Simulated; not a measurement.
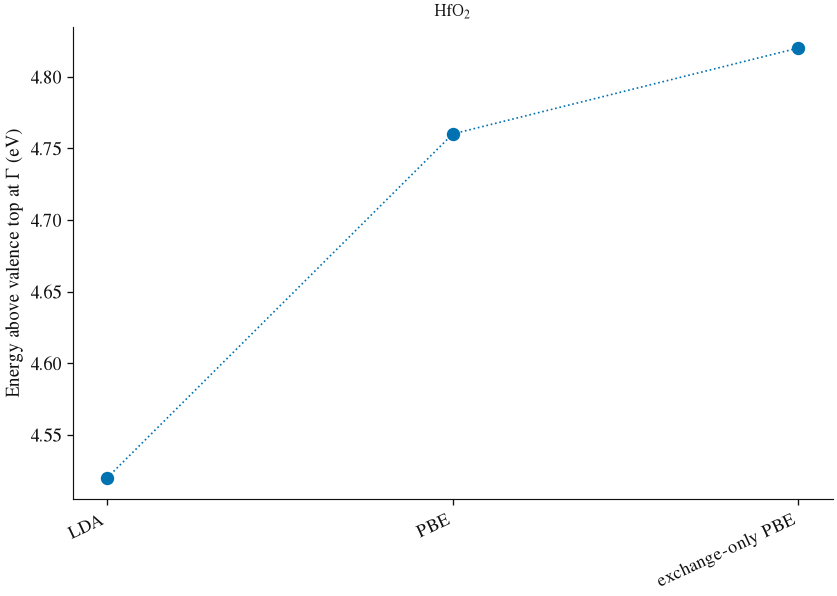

Lowest conduction level at Γ, counted from the valence-band top at Γ, by several methods on one cell of monoclinic HfO₂, space group P2_1/c, 12 atoms in the cell, volume scaled by a factor 0.96; a = 5.05 Å, b = 5.12 Å, c = 5.21 Å, α = 90.00°, β = 99.35°, γ = 90.00°. All runs are without spin-orbit coupling and carry no moments. The cell is at 15 GPa in PBE. The smallest gap lies off these points.

### How do the methods rank at Γ?

From low to high: LDA 4.52, PBE 4.76, exchange-only PBE 4.82 eV. Too close to rank are PBE against exchange-only PBE (different potentials and cutoffs).

```
           method  program  Γ (eV)
              LDA  unnamed    4.52
              PBE  unnamed    4.76
exchange-only PBE  unnamed    4.82
```

Settings. LDA: built-in PAW, 5×5×5 k mesh, 420 eV cutoff, Fermi-Dirac smearing of 0.05 eV. PBE: SPMS NC, 5×5×5 k mesh, 1034 eV cutoff, Fermi-Dirac smearing of 0.05 eV. exchange-only PBE: built-in PAW, 5×5×5 k mesh, 420 eV cutoff, Fermi-Dirac smearing of 0.05 eV.

These are three of the 8 methods that were run on this cell. Spin-orbit coupling is left out, which matters for Hf. LDA, GGA and most meta-GGA functionals understate gaps. LDA and exchange-only PBE: the PAW data sets were made with another functional. Over all k points computed the smallest gap is 4.15 eV in LDA, 4.36 eV in PBE and 4.45 eV in exchange-only PBE, from the valence top at Γ to the conduction bottom at a point off the named ones, and such a mesh can miss a smaller one.

Run times: 3 timed runs behind this (inputs of 12 atoms) took 18 to 37 s of wall time each, on 2 threads of Arm Neoverse V1 or Intel Xeon Platinum 8259CL (Skylake/Cascade Lake). For example: LDA single point, 26 s; PBE single point, 37 s. Launch command: `dft run input.yaml --threads 2 --pin off --max-ram 5120MiB --backend cpu --events-out ev --progress --plain --runs-dir out`. The times give a sense of scale, and aren't a controlled comparison. The hosts were shared, and the program was a development build.
